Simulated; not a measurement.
System: ZrO₂, space group Fm-3m (No. 225).

Starting cell:
```yaml
crystal:
  lattice:
    - [0.00000, 2.53200, 2.53200]
    - [2.53200, 0.00000, 2.53200]
    - [2.53200, 2.53200, 0.00000]
  atoms:
    - { symbol: Zr, position: [0.00000, 0.00000, 0.00000] }
    - { symbol: O, position: [0.25000, 0.25000, 0.25000] }
    - { symbol: O, position: [0.75000, 0.75000, 0.75000] }
```

Calculation: volume, enthalpy and cell of a crystal along a series of hydrostatic pressures at zero temperature, keeping its symmetry; changes are against the given cell; the k mesh follows the cell and the gap; plane waves with PAW datasets, Γ-centred k mesh. Level: PBEsol, no spin polarisation.

- wave cutoff: 420 eV
- occupations: Gaussian
- k mesh at zero pressure: 8×8×8
- smearing width at zero pressure: 0.02 eV

What does the calculation give for the volume change against applied pressure? The applied pressure takes the values −2, 0, 2, 5, 10, 20, 40 GPa.

The volume change falls from 0.80 % at applied pressure −2 GPa to −11.47 % at 40 GPa.

```tsv
applied pressure (GPa)	volume change (%)
-2	0.80
0	0.00
2	-0.77
5	-1.89
10	-3.56
20	-6.56
40	-11.47
```

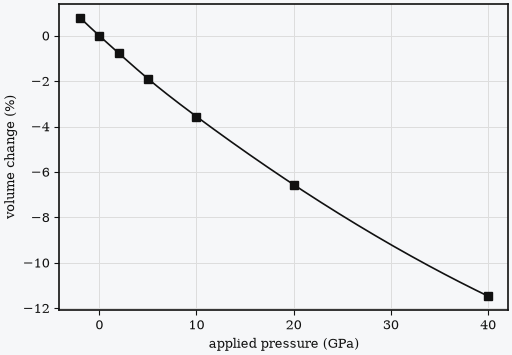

Timing: 7 timed runs behind this (inputs of 3 atoms) took 1.9 to 7.4 s of wall time each (median 2.9 s), on one thread of AMD EPYC 7R43 (Zen 3). Among them: PBEsol cell relaxation, 6.5 s. Launch command: `dft run input.yaml --threads 1 --pin off --max-ram 2560MiB --backend cpu --events-out ev --progress --plain --runs-dir out`. The hosts were shared, so the times are rough. The program was a development build.
